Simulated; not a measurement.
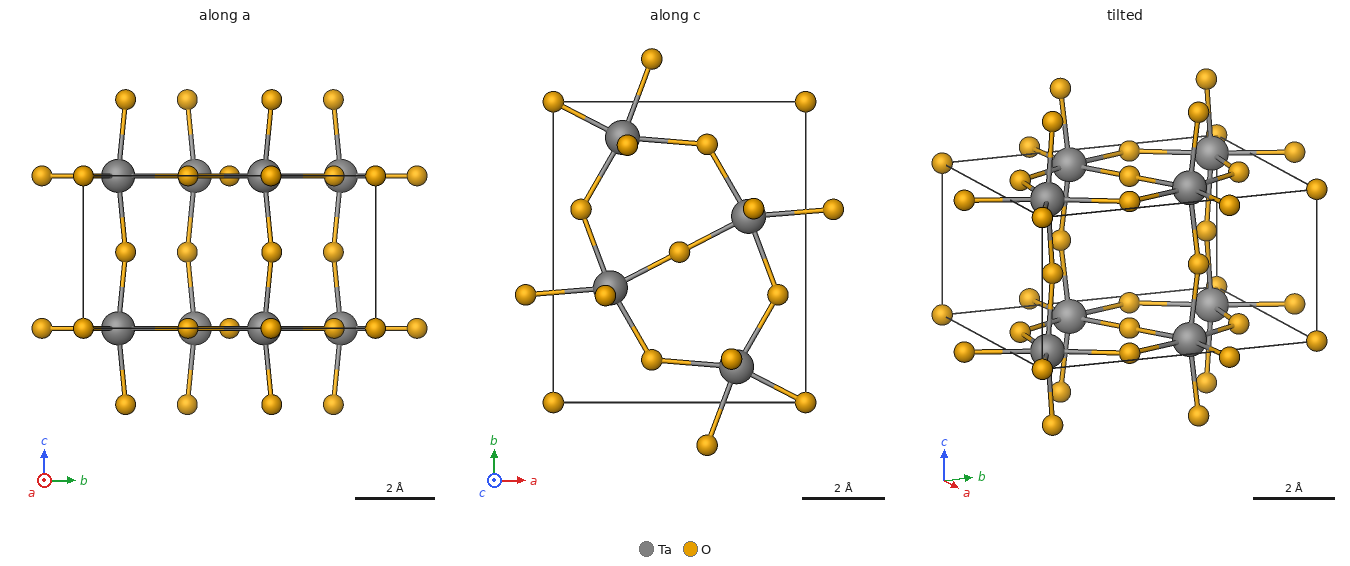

An orthographic ball-and-stick view of the structure, along the a axis, along the c axis and slightly off an axis. One conventional unit cell is framed, with atoms on its boundary repeated. Some neighbours outside the box are added. Cell: a = 6.227 Å, b = 7.425 Å, c = 3.875 Å, α = 90.00°, β = 90.00°, γ = 90.00°.

Describe the arrangement of the atoms.

The formula is Ta2O5. It belongs to space group Pbam (No. 55) and has a primitive orthorhombic lattice. Counting shared atoms by their share gives 4 Ta, 10 O, or 14 atoms. Ta bonds to six O at about 1.9 to 2.1 Å. O takes three kinds of site: 4h with two Ta at about 2.0 Å; 2a with two Ta in a linear arrangement at about 1.9 Å; 4g with three Ta at about 2.0 Å. Some metal-metal contacts may not be counted. The bonds build a three-dimensional framework.

Starting structure: a structure listed in the Materials Project. The atoms were relaxed in a fixed cell with the program, DFT r2SCAN, scalar-relativistic, plane waves, PAW.

At this level of theory the run's own cell isn't at rest (stretched, at -8 GPa), so its distances can differ from those at equilibrium, the more so the softer the solid.
